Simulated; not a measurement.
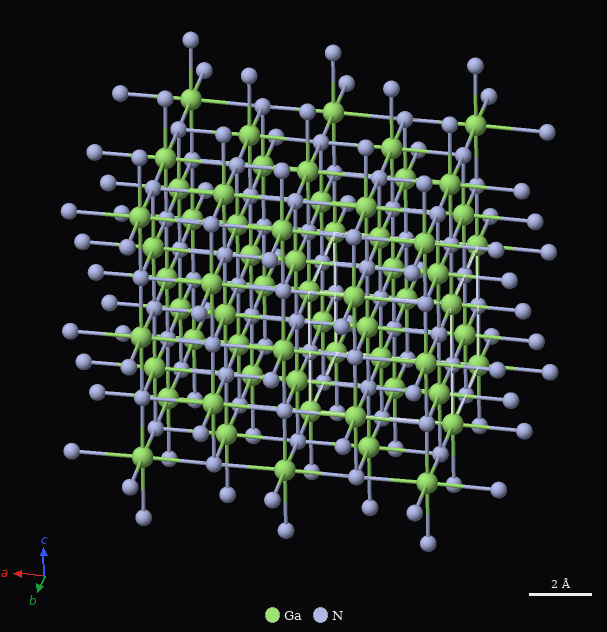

The image is a ball-and-stick drawing of a crystal, viewed from a general direction. The picture spans 2×2×2 cells, one drawn cell (a repeat of the simulation cell) being drawn with solid lines. A few atoms beyond the faces are included.

Lattice parameters: a = 4.732 Å, b = 4.348 Å, c = 4.348 Å, α = 90.56°, β = 89.40°, γ = 90.60°.

Bonds shown: Ga–N up to 2.51 Å (cut-off distances).

The composition is GaN.

### Describe the environment of the Ga atoms.

Each Ga has six N in a distorted octahedral arrangement at about 2.1 to 2.4 Å.

### Which atoms are bonded to N?

Six Ga in a distorted octahedral arrangement at about 2.1 to 2.4 Å.

### Which symmetric structure lies closest to this one?

Strictly the space group is C2 (No. 5, within 0.01 Å). It is a distorted form of a face-centred cubic structure, space group Fm-3m (No. 225) within 0.45 Å: rock salt (NaCl type).

The cell started as a structure listed in the Materials Project. The cell was then strained or its atoms displaced on purpose. It was the input of a calculation with the program.

At this level of theory the cell isn't at rest (stretched, at -27 GPa), so its distances can differ from those at equilibrium, the more so the softer the solid.

Timing: the r2SCAN single point behind this (2 atoms in its input) took 30 s of wall time on one thread (processor not recorded). Command: `dft run input.yaml --threads 1 --pin off --max-ram 2560MiB --backend cpu --events-out ev --progress --plain --runs-dir out`. The program was a development build.
